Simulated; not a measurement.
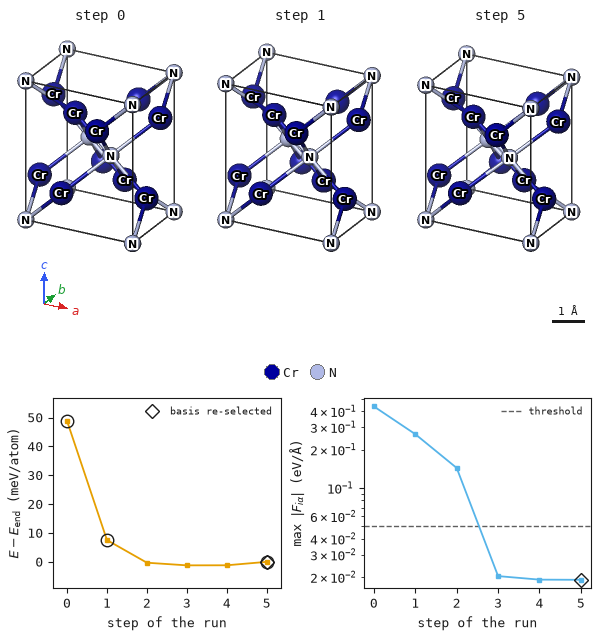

Frames of a relaxation of solid Cr₂N (set up in P-31m) (coarse preliminary run), marked on the history of the run. A ball-and-stick model of the cell of the calculation, seen slightly off an axis.

Computed with an electronic-structure code, DFT PBEsol, scalar-relativistic, plane waves, PAW. Set-up: plane-wave cutoff 420 eV; k-point mesh 6 × 6 × 4; occupations gaussian; smearing width 0.1 eV; no spin polarisation; cell and atoms relaxed; force threshold 0.05 eV/Å; at most 80 steps.

Describe the path.

Answer. After 4 accepted moves (5 points after the start) the energy has fallen by 48.8 meV per atom. The largest force component goes from 0.44 to 0.019 eV/Å. Pressure: −19.41 GPa at the start and −0.26 GPa at the end. At 1 point the geometry stayed and the basis and grid were re-selected for the new cell (energy shift of 1.2 meV per atom at most each time). The largest moves relative to the cell, 0.040 Å, are those of Cr atoms. N stays in place. The volume changes by −6.2 %, with a = b 4.811 → 4.733 Å (−1.6 %), c 4.477 → 4.338 Å (−3.1 %). Some distances before and after: Cr–Cr 2.760 → 2.634 Å, Cr–Cr 2.775 → 2.671 Å, Cr–Cr 2.762 → 2.698 Å, Cr–Cr 2.746 → 2.689 Å. Among the angles between lasting bonds that change: Cr–N–Cr 89.6° → 86.6°. The space group stays P-31m (No. 162). The run took 33 s on 2 threads of Intel(R) Xeon(R) Platinum 8259CL CPU @ 2.50GHz (Skylake/Cascade Lake), with other jobs on the host, peak memory 0.5 GiB. From step 0 to 1: volume −4.5 %, energy −41.3 meV per atom. From step 1 to 5: Cr atoms move most (0.03 Å), volume −1.9 %, energy −7.6 meV per atom.

| step | E − E(0), meV/atom | largest force component, eV/Å | pressure, GPa | volume, Å³/atom | note |
| --- | --- | --- | --- | --- | --- |
| 0 | 0.00 | 0.4376 | -19.41 | 9.972 |  |
| 1 | -41.30 | 0.2649 | -6.93 | 9.526 |  |
| 2 | -49.15 | 0.1438 | 1.45 | 9.291 |  |
| 3 | -50.06 | 0.0204 | 0.58 | 9.332 |  |
| 4 | -50.04 | 0.0191 | -0.05 | 9.349 |  |
| 5 | -48.85 | 0.0190 | -0.26 | 9.349 | same geometry, new basis |

Limits of the set-up: an element that often carries a moment was run without spin polarisation.
